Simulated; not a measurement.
# MgZnO2 (P3m1): notebook

Runs on MgZnO2. Level: PBE. Tasks: single point.

Program: an electronic-structure code. These are calculated values, not measurements. Logs are shortened: lines on timing, memory, paths and dates and some standing lists are left out, and cuts for length are marked.

**1. The structure**

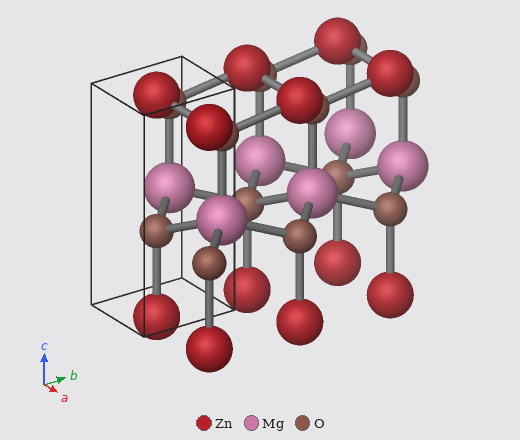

The structure, seen slightly off an axis (zinc red, magnesium pink, oxygen brown).

The cell comes from a database or a generator and needn't be the stable form of this composition.

**2. Single point, PBE, 11.58 Å³/atom (volume scaled by 0.94)**

Input file input.yaml:

```yaml
crystal:
  lattice:
    - [3.2382189873, 0.0, 0.0]
    - [-1.6191094936, 2.804379906, 0.0]
    - [0.0, 0.0, 5.1027619989]
  atoms:
    - { symbol: Zn, position: [0.6666666667, 0.3333333333, 0.003184] }
    - { symbol: Mg, position: [0.3333333333, 0.6666666667, 0.49674] }
    - { symbol: O, position: [0.6666666667, 0.3333333333, 0.389344] }
    - { symbol: O, position: [0.3333333333, 0.6666666667, 0.882732] }
kpoints:
  mp_grid: { grid: [9, 9, 5] }
scf:
  occupations: { method: fermi_dirac, width: 0.05 }
hamiltonian:
  xc: pbe
  pseudopotentials: { kind: all_electron, lapw: { basis_error: 0.001 } }
output:
  forces: true
  stress: true
  eigenvalues: true
```

Potentials or basis: all-electron LAPW, scalar-relativistic.

Started as:

```sh
> dft run input.yaml --threads 2 --pin off --max-ram 6144MiB --backend cpu --events-out ev --progress --plain --runs-dir out
```

The log of the run:

```text
Warning: RAYON_NUM_THREADS=2 ignored (pool sized by the plan → 2); use --threads N
LAPW: plane waves up to 10.644 Å⁻¹, error target 1.0e-3 eV per atom; small_component_spin mean_spin; O in spheres of 0.883 Å, 8 of its electrons in bands, Dirac shells []; Mg in spheres of 1.065 Å, 10 of its electrons in bands, Dirac shells []; Zn in spheres of 1.085 Å, 20 of its electrons in bands, Dirac shells [] (how accurate: hamiltonian.pseudopotentials.lapw.basis_error, Limitations)
Engine: dft, aarch64-unknown-linux-gnu
Pseudopotentials: kind: all_electron
Pseudopotential: Zn, LAPW, valence charge 20, lapw/all_electron/scalar/gaussian/Zn, Koelling and Harmon's equation, gaussian nucleus
Pseudopotential: Mg, LAPW, valence charge 10, lapw/all_electron/scalar/gaussian/Mg, Koelling and Harmon's equation, gaussian nucleus
Pseudopotential: O, LAPW, valence charge 8, lapw/all_electron/scalar/gaussian/O, Koelling and Harmon's equation, gaussian nucleus
Functional definition: PBE
  parameter kappa = 0.804
  parameter beta = 0.06672455060314922
  exchange = pbe_x(kappa = kappa, mu = beta*pi^2/3)
  correlation = pbe_c(beta = beta)
Crystal: 4 atoms, lattice volume = 46.339 Å³
Basis set: ecut = 431.63068500556795 eV, 965 PW (Γ), exchange–correlation at level 2
Bands: 28, of which v1, the nominal top of the filled ones, is band 23 counted from 1 (22 counted from 0)
Symmetry: 6 space group operations
Space group: P3m1 (ITA 156), of the structure as read, at distance tolerance 3.6e-5 Å
k-points: 50 of 405 (time reversal used)
Non-local potential: Zn, projectors of the file, none
Non-local potential: Mg, projectors of the file, none
Non-local potential: O, projectors of the file, none
Initial density: superposition of atomic densities (chi_scale 0.1, normalization cell, long waves kept (reshape's long-wave potential 0.11 eV rms))
Initial wavefunctions: plane waves of lowest kinetic energy (no species holds an atomic orbital)
Functional: x = pbe(κ = 0.804, μ = 0.2195149727645171), c = pbe(β = 0.06672455060314922)
iter 1 solved again at ethr=1.87e-2 eV; its pass at ethr=1.00e-1 eV (dr2=8.62e0 eV) is discarded
SCF iter   1: F=—  HF=-58428.191361 eV  |F-HF|=—  |Δ(HF+E_count)|=         —  Δρ=1.22e-1  dr2=8.62e0  ethr=1.87e-2  ⟨swp⟩=2.0  Hψ=8863  notcnv=0
preconditioner: auto → Resta (q_TF=auto, 2.725 Å⁻¹)  ε∞=4.6  [insulator: Δε(μ)=2.144 eV  Ē_g=14.631 eV  σ=0.050 eV  W_gap=1.00  n_scr=22 (ndim 8)  ℏωp=27.8 eV  f_vac=0.000  D(μ)=0.00/eV (n_scr^D=0)  ε∞_Penn≈4.6]
iter 2 solved again at ethr=6.21e-4 eV; its pass at ethr=1.87e-2 eV (dr2=2.86e-1 eV) is discarded
SCF iter   2: F=—  HF=-58424.497593 eV  |F-HF|=—  |Δ(HF+E_count)|=    3.69e0  Δρ=2.66e-2  dr2=2.85e-1  ethr=6.21e-4  ⟨swp⟩=2.0  Hψ=7407  notcnv=0
SCF iter   3: F=—  HF=-58424.335108 eV  |F-HF|=—  |Δ(HF+E_count)|=   1.62e-1  Δρ=2.78e-2  dr2=5.24e-1  ethr=6.20e-4  ⟨swp⟩=3.0  Hψ=4432  notcnv=0
SCF iter   4: F=—  HF=-58424.403780 eV  |F-HF|=—  |Δ(HF+E_count)|=         —  Δρ=1.01e-2  dr2=6.53e-2  ethr=6.20e-4  ⟨swp⟩=2.9  Hψ=4408  notcnv=0
the basis was enlarged: its passes take 827.5 KiB over the memory plan, 2 of 2 planned eigensolver slots
SCF iter   5: F=—  HF=-58424.277997 eV  |F-HF|=—  |Δ(HF+E_count)|=   1.26e-1  Δρ=4.05e-3  dr2=6.10e-3  ethr=1.42e-4  ⟨swp⟩=3.0  Hψ=4451  notcnv=0
SCF iter   6: F=—  HF=-58424.271855 eV  |F-HF|=—  |Δ(HF+E_count)|=   6.14e-3  Δρ=8.14e-4  dr2=4.79e-4  ethr=1.33e-5  ⟨swp⟩=3.0  Hψ=4605  notcnv=0
SCF iter   7: F=—  HF=-58424.272264 eV  |F-HF|=—  |Δ(HF+E_count)|=   4.09e-4  Δρ=3.38e-4  dr2=9.15e-5  ethr=1.04e-6  ⟨swp⟩=3.0  Hψ=4206  notcnv=0
SCF iter   8: F=—  HF=-58424.272305 eV  |F-HF|=—  |Δ(HF+E_count)|=   4.14e-5  Δρ=1.20e-4  dr2=8.30e-6  ethr=1.99e-7  ⟨swp⟩=3.0  Hψ=4437  notcnv=0
SCF iter   9: F=—  HF=-58424.272308 eV  |F-HF|=—  |Δ(HF+E_count)|=   2.30e-6  Δρ=7.11e-5  dr2=2.61e-6  ethr=1.80e-8  ⟨swp⟩=3.0  Hψ=4358  notcnv=0
SCF iter  10: F=—  HF=-58424.272307 eV  |F-HF|=—  |Δ(HF+E_count)|=   1.02e-6  Δρ=2.29e-5  dr2=2.43e-7  ethr=5.68e-9  ⟨swp⟩=2.3  Hψ=4031  notcnv=0
SCF iter  11: F=-58424.272307 eV  HF=-58424.272307 eV  |F-HF|=1.70e-8  |Δ(HF+E_count)|=   3.60e-7  Δρ=9.88e-6  dr2=3.63e-8  ethr=5.28e-10  ⟨swp⟩=3.0  Hψ=4455  notcnv=0
SCF 1 converged in 11 iterations: F = -58424.272307 eV  dr2 = 3.63e-8
SCF converged after 11 iterations
Free energy (F): -58424.272307 eV
Harris-Foulkes:  -58424.272307 eV  (|F-HF|=1.70e-8)
Internal energy: -58424.272307 eV  (E = F + TS)
E sigma→0 (E₀):  -58424.272307 eV
Fermi energy:    8.458019 eV
--- Per-component energies (eV) ---
  E_band       = -2902.371877
  E_kinetic    = 59330.295566
  E_xc         = -2868.431443
  E_electrostatic = -114886.136430  (all electrons and nuclei)
  E_smearing   = -0.000000  (= −TS)
  E_closure    = 0.000000  (closes the sum)
  E_atoms      = -58403.611342  (free atoms, spherical and without spin; not in F)
  Σ components = -58424.272307   (vs F -58424.272307, Δ=0.00e0)
  Basis errors (estimates in eV, not in F): energy 3.4e-4 per atom: plane waves 3.0e-4 (1.8e-4 summed), levels above the bands 2.7e-100, relativity 1.4e-7, radial functions 4.2e-5, core shells 1.6e-9; eigenvalues (radial functions only) 3.1e-6; not estimated: angular momenta, meshes, grids; target (lapw.basis_error) 1.0e-3; muffin-tin radii O 0.883 Å, Mg 1.065 Å, Zn 1.085 Å
--- Forces (eV/Å), atoms counted from 1 ---
  atom   1  Zn    -0.00000000     0.00000000     0.00120701
  atom   2  Mg    -0.00000000    -0.00000000    -0.01484012
  atom   3  O      0.00000000     0.00000000     0.05423252
  atom   4  O      0.00000000     0.00000000    -0.04066505
  max |Σ_I F_I| component: 6.56e-5 eV/Å
--- Stress (GPa, compression-positive) ---
        7.847501      -0.000000      -0.000000
       -0.000000       7.847501      -0.000000
       -0.000000       0.000000       7.317895
  P = ⅓ Tr σ = 7.6710 GPa (76.710 kbar)
--- Band table (eV; the first three rows and the last of 50) ---
  k-point 0: bands = ["-496.8473", "-496.3098", "-115.6542", "-69.8490", "-69.8408", "-69.8408", "-65.0533", "-31.8350", "-31.8025", "-31.8025", "-10.0685", "-9.1895", "2.1608", "2.1608", "2.4848", "3.0231", "3.2622", "3.2622", "6.0763", "6.0763", "7.2171", "7.4647", "7.4647", "9.3447", "14.4215", "16.5622", "20.9850", "20.9850"]
  k-point 1: bands = ["-496.8473", "-496.3098", "-115.6542", "-69.8490", "-69.8408", "-69.8408", "-65.0533", "-31.8350", "-31.8025", "-31.8025", "-10.0062", "-9.2601", "2.1599", "2.1599", "2.2932", "3.2551", "3.2551", "3.3283", "6.1056", "6.1056", "6.7569", "7.4472", "7.4472", "10.0053", "13.9125", "17.0761", "20.8774", "20.8774"]
  k-point 2: bands = ["-496.8473", "-496.3098", "-115.6542", "-69.8490", "-69.8408", "-69.8408", "-65.0533", "-31.8351", "-31.8025", "-31.8025", "-9.8680", "-9.4118", "2.1236", "2.1583", "2.1583", "3.2438", "3.2438", "3.7175", "6.1544", "6.1544", "6.1810", "7.4174", "7.4174", "11.1639", "12.9088", "18.2486", "19.8960", "20.7352"]
  k-point 49: bands = ["-496.8473", "-496.3098", "-115.6541", "-69.8488", "-69.8425", "-69.8423", "-65.0511", "-31.8308", "-31.8304", "-31.8211", "-9.3030", "-8.9482", "2.3093", "2.5426", "2.6979", "3.0625", "3.2265", "3.5988", "4.1567", "4.8036", "5.3761", "6.1833", "6.5299", "15.3595", "15.7986", "16.0182", "16.4918", "17.0612"]
```

It took 42 s on 2 threads of Arm Neoverse V1, shared host; peak memory 0.5 GiB.

What came out:

```yaml
Free_energy: -58424.2723 eV
Pressure: 7.7 GPa
Largest_force: 0.054 eV/Å
Band_gap_on_the_k_mesh: 1.88 eV, direct
```

**3. Single point, PBE, 11.83 Å³/atom (volume scaled by 0.96)**

input.yaml, as its differences from that of step 2:

```diff
@@ -2,5 +2,5 @@
   lattice:
-    - [3.2382189873, 0.0, 0.0]
-    - [-1.6191094936, 2.804379906, 0.0]
-    - [0.0, 0.0, 5.1027619989]
+    - [3.2610240978, 0.0, 0.0]
+    - [-1.6305120488, 2.824129711, 0.0]
+    - [0.0, 0.0, 5.1386981266]
   atoms:
```

Potentials or basis: all-electron LAPW, scalar-relativistic.

Started as:

```sh
> dft run input.yaml --threads 2 --pin off --max-ram 6144MiB --backend cpu --events-out ev --progress --plain --runs-dir out
```

Wall time 43 s (2 threads of Arm Neoverse V1, shared host); peak memory 0.5 GiB.

It converged, with:

* Free energy: -58424.3098 eV
* Pressure: 4.6 GPa
* Largest force: 0.025 eV/Å
* Band gap on the k mesh: 1.83 eV, direct

**4. Single point, PBE, 12.08 Å³/atom (volume scaled by 0.98)**

input.yaml, as its differences from that of step 3:

```diff
@@ -2,5 +2,5 @@
   lattice:
-    - [3.2610240978, 0.0, 0.0]
-    - [-1.6305120488, 2.824129711, 0.0]
-    - [0.0, 0.0, 5.1386981266]
+    - [3.2835146298, 0.0, 0.0]
+    - [-1.6417573149, 2.8436070831, 0.0]
+    - [0.0, 0.0, 5.1741385439]
   atoms:
```

Started as:

```sh
> dft run input.yaml --threads 2 --pin off --max-ram 6144MiB --backend cpu --events-out ev --progress --plain --runs-dir out
```

Wall time 42 s (2 threads of Arm Neoverse V1, shared host); peak memory 0.51 GiB.

The run converged. Its results:

- Free energy: -58424.3293 eV
- Pressure: 1.8 GPa
- Largest force: 0.022 eV/Å
- Band gap on the k mesh: 1.78 eV, direct

**5. Single point, PBE, 12.32 Å³/atom**

input.yaml, as its differences from that of step 4:

```diff
@@ -2,5 +2,5 @@
   lattice:
-    - [3.2835146298, 0.0, 0.0]
-    - [-1.6417573149, 2.8436070831, 0.0]
-    - [0.0, 0.0, 5.1741385439]
+    - [3.3057012125, 0.0, 0.0]
+    - [-1.6528506062, 2.8628212273, 0.0]
+    - [0.0, 0.0, 5.2091]
   atoms:
```

Started as:

```sh
> dft run input.yaml --threads 2 --pin off --max-ram 6144MiB --backend cpu --events-out ev --progress --plain --runs-dir out
```

Wall time 42 s (2 threads of Arm Neoverse V1, shared host); peak memory 0.51 GiB.

The run converged. Its results:

| Quantity | Value |
| --- | --- |
| Free energy | -58424.3325 eV |
| Pressure | -0.7 GPa |
| Largest force | 0.032 eV/Å |
| Band gap on the k mesh | 1.73 eV, direct |

**6. Single point, PBE, 12.57 Å³/atom (volume scaled by 1.02)**

input.yaml, as its differences from that of step 5:

```diff
@@ -2,5 +2,5 @@
   lattice:
-    - [3.3057012125, 0.0, 0.0]
-    - [-1.6528506062, 2.8628212273, 0.0]
-    - [0.0, 0.0, 5.2091]
+    - [3.3275939115, 0.0, 0.0]
+    - [-1.6637969557, 2.8817808608, 0.0]
+    - [0.0, 0.0, 5.2435983564]
   atoms:
```

Potentials or basis: all-electron LAPW, scalar-relativistic.

Started as:

```sh
> dft run input.yaml --threads 2 --pin off --max-ram 6144MiB --backend cpu --events-out ev --progress --plain --runs-dir out
```

Run time: 42 s. Hardware: 2 threads of Arm Neoverse V1, shared host; peak memory 0.5 GiB.

Results (log left out):

* Free energy: -58424.3210 eV
* Pressure: -3.0 GPa
* Largest force: 0.049 eV/Å
* Band gap on the k mesh: 1.68 eV, direct

**7. Single point, PBE, 12.82 Å³/atom (volume scaled by 1.04)**

input.yaml, as its differences from that of step 6:

```diff
@@ -2,5 +2,5 @@
   lattice:
-    - [3.3275939115, 0.0, 0.0]
-    - [-1.6637969557, 2.8817808608, 0.0]
-    - [0.0, 0.0, 5.2435983564]
+    - [3.3492022697, 0.0, 0.0]
+    - [-1.6746011348, 2.9004942479, 0.0]
+    - [0.0, 0.0, 5.2776486504]
   atoms:
```

Started as:

```sh
> dft run input.yaml --threads 2 --pin off --max-ram 6144MiB --backend cpu --events-out ev --progress --plain --runs-dir out
```

Wall time 42 s (2 threads of Arm Neoverse V1, shared host); peak memory 0.5 GiB.

Results (log left out):

| Item | Value |
| --- | --- |
| Free energy | -58424.2964 eV |
| Pressure | -5.0 GPa |
| Largest force | 0.068 eV/Å |
| Band gap on the k mesh | 1.64 eV, direct |

**8. Single point, PBE, 13.06 Å³/atom (volume scaled by 1.06)**

input.yaml, as its differences from that of step 7:

```diff
@@ -2,5 +2,5 @@
   lattice:
-    - [3.3492022697, 0.0, 0.0]
-    - [-1.6746011348, 2.9004942479, 0.0]
-    - [0.0, 0.0, 5.2776486504]
+    - [3.3705353434, 0.0, 0.0]
+    - [-1.6852676716, 2.9189692317, 0.0]
+    - [0.0, 0.0, 5.3112651533]
   atoms:
```

Started as:

```sh
> dft run input.yaml --threads 2 --pin off --max-ram 6144MiB --backend cpu --events-out ev --progress --plain --runs-dir out
```

Run time: 42 s. Hardware: 2 threads of Arm Neoverse V1, shared host; peak memory 0.5 GiB.

It converged, with:

```
Free energy            : -58424.2600 eV
Pressure               : -6.8 GPa
Largest force          : 0.085 eV/Å
Band gap on the k mesh : 1.59 eV, direct
```

**9. For comparison**

An earlier run on the cell as given: functional PBE; potentials or basis all-electron LAPW, scalar-relativistic; cutoff 413 eV (chosen from the basis error); basis error allowed 0.001 eV/atom; k mesh 9 × 9 × 5; occupations fermi-dirac, width 0.05 eV; no spin polarisation.

* Pressure: -0.7 GPa
* Largest force: 0.032 eV/Å
* Band gap on the k mesh: 1.73 eV, direct
* Loewdin charges: Zn +1.40; Mg +1.54; O -1.34, -1.26 e
